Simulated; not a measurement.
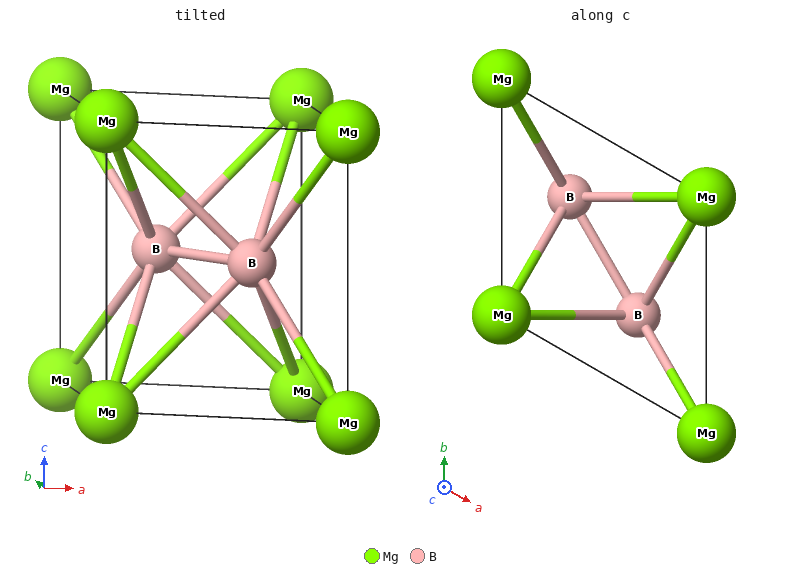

The structure above is drawn in ball-and-stick style and viewed slightly off an axis and along the c axis. Lines trace the edges of the conventional unit cell. Cell: a = 3.08 Å, b = 3.08 Å, c = 3.52 Å, α = 90.00°, β = 90.00°, γ = 120.00°.

Its origin is a structure as deposited in the Crystallography Open Database. Earlier steps of the study may have refined or changed the cell and positions. It was the input of a calculation with the program.

**What can be read from this drawing?**

Formula: MgB2. Space group: P6/mmm (No. 191). Lattice: primitive hexagonal. Among the common structure types it is AlB₂ type. The cell has 3 atoms, namely 1 Mg, 2 B. Mg bonds to twelve B at about 2.5 Å. The coordination shell of B holds six Mg and three B (about 2.5 Å to Mg, 1.8 Å to B). The bonds build a three-dimensional framework.

Theory: DFT PBE, scalar-relativistic, plane waves, PAW. Numerical settings: a kinetic-energy cutoff of 420 eV, k-points on an 18×18×12 grid, Gaussian smearing of 0.1 eV, no spin polarisation.

**What does the calculation say: metal or gapped?**

No gap: in this calculation bands cross the Fermi level.

**What are the atomic charges by Bader's partition?**

Mg +1.63 e; B -0.82 e.

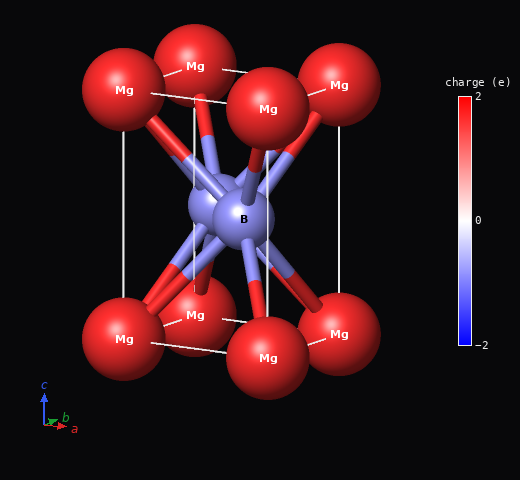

The atoms coloured by those charges. The run's cell of 3 atoms is drawn.

**Is the structure relaxed at this level of theory?**

Yes. All forces vanish to within 0.01 eV/Å. The pressure is 0.0 GPa, close to zero.

Time and hardware: a run of the PBE single point behind this (3 atoms in its input) took 29 s of wall time on one thread of Arm Neoverse V1. Launch command: `dft run input.yaml --threads 1 --pin off --max-ram 2560MiB --backend cpu --events-out ev --progress --plain --runs-dir out`. The host was shared with other jobs. The program was a development build.
